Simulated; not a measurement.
A periodic structure is given below.

```cif
data_structure
_symmetry_space_group_name_H-M 'P 1'
_symmetry_Int_Tables_number 1
_cell_length_a 3.1237
_cell_length_b 3.1237
_cell_length_c 3.1237
_cell_angle_alpha 90.000
_cell_angle_beta 90.000
_cell_angle_gamma 90.000
_cell_volume 30.48
loop_
_atom_site_label
_atom_site_type_symbol
_atom_site_fract_x
_atom_site_fract_y
_atom_site_fract_z
_atom_site_occupancy
Ti1 Ti 0.00000 0.00000 0.00000 1
Zn1 Zn 0.50000 0.50000 0.45198 1
```

### What does this file describe?

Formula: TiZn. The symmetry is that of P4mm (No. 99), on a primitive tetragonal lattice. With Z = 1, the cell contains 1 Ti, 1 Zn. Ti is linked to eight Zn in a distorted cubic arrangement at 2.62 to 2.79 Å. About every Zn there are eight Ti in a distorted cubic arrangement at 2.62 to 2.79 Å. Some metal-metal contacts may not be counted. The bonds build a three-dimensional framework.

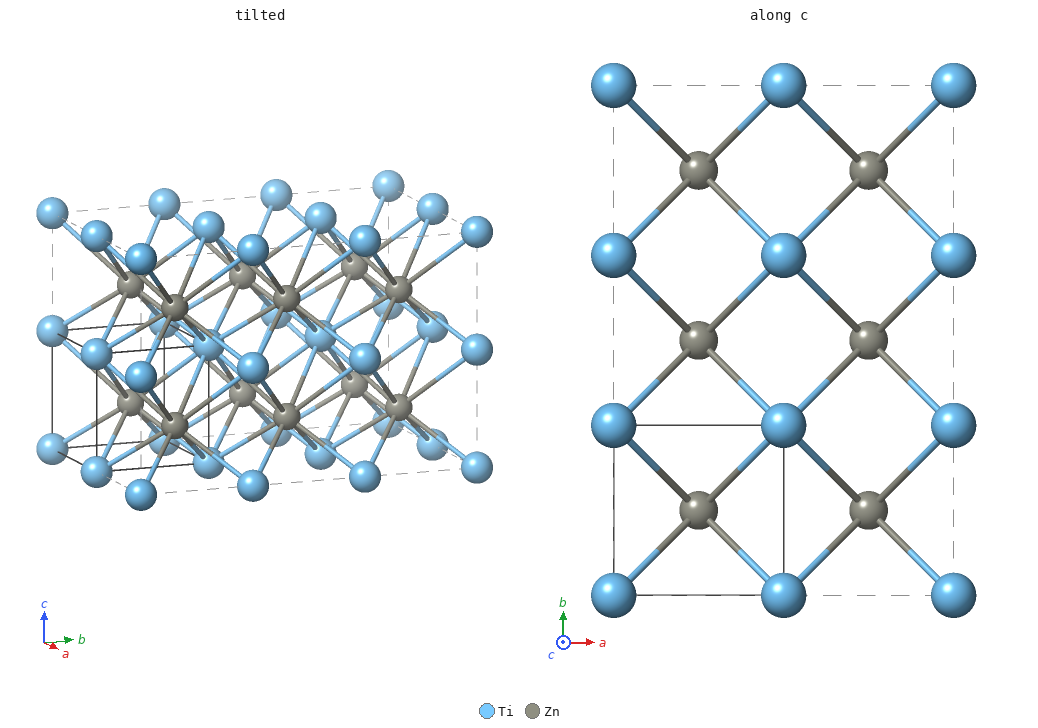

Structure drawing (ball-and-stick), viewed slightly off an axis and along the c axis. A 2×3×2 array of cells is drawn; the conventional unit cell has the solid edges.

The initial geometry was a structure listed in the Materials Project. The cell was then strained or its atoms displaced on purpose. It went into a calculation with the program.

At this level of theory the cell isn't at rest (forces up to 0.8 eV/Å), so its distances can differ from those at equilibrium, the more so the softer the solid.

The PBEsol single point behind this (2 atoms in its input) took 6.1 s on one thread (processor not recorded). The program was a development build.
